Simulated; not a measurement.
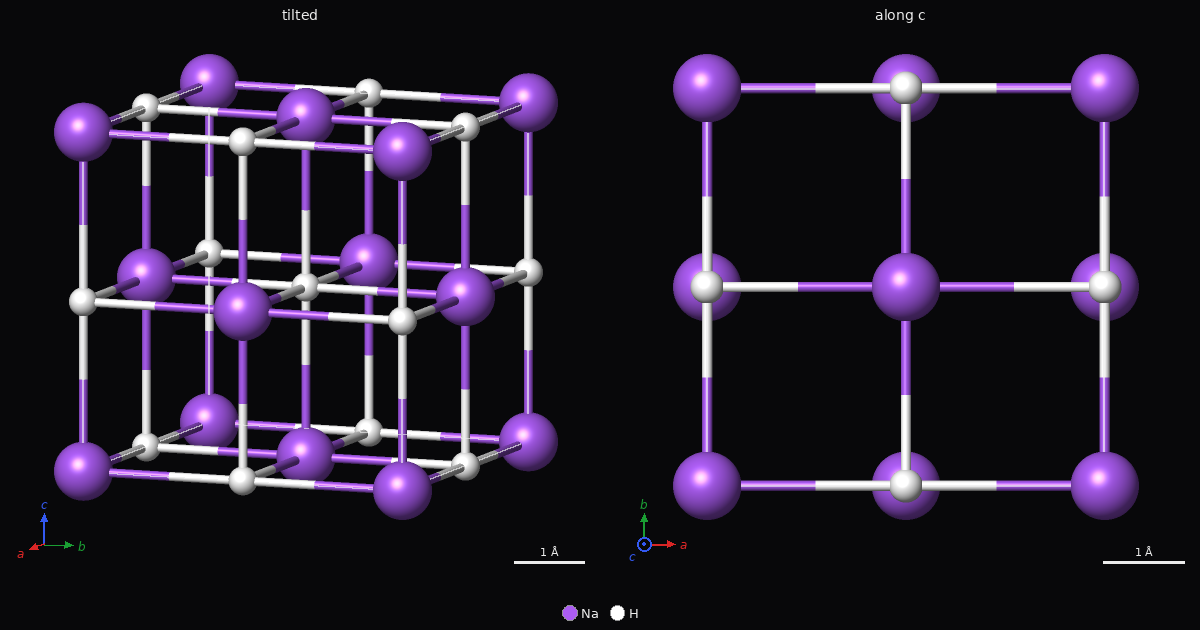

A ball-and-stick rendering, viewed slightly off an axis and along the c axis. The frame is the conventional unit cell; atoms at its boundary are shown with their periodic copies.

What does the picture show?

It has the composition NaH. It belongs to space group Fm-3m (No. 225) and has a face-centred cubic lattice. Structure type: rock salt (NaCl type). The cell has 8 atoms, namely 4 Na, 4 H. Na is coordinated by six H in an octahedral arrangement at about 2.5 Å. The neighbours of H are six Na in an octahedral arrangement at about 2.5 Å. The bonds build a three-dimensional framework.

The structure comes from a structure as deposited in the Crystallography Open Database. The cell was then strained or its atoms displaced on purpose. A calculation with the program used it as input.

Time and hardware: the run behind this (2 atoms in its input) took 2.3 s of wall time on one thread of Intel Xeon Platinum 8488C (Sapphire Rapids), with a peak memory of 0.41 GiB. The host was shared, so the time is rough. The program was a development build.
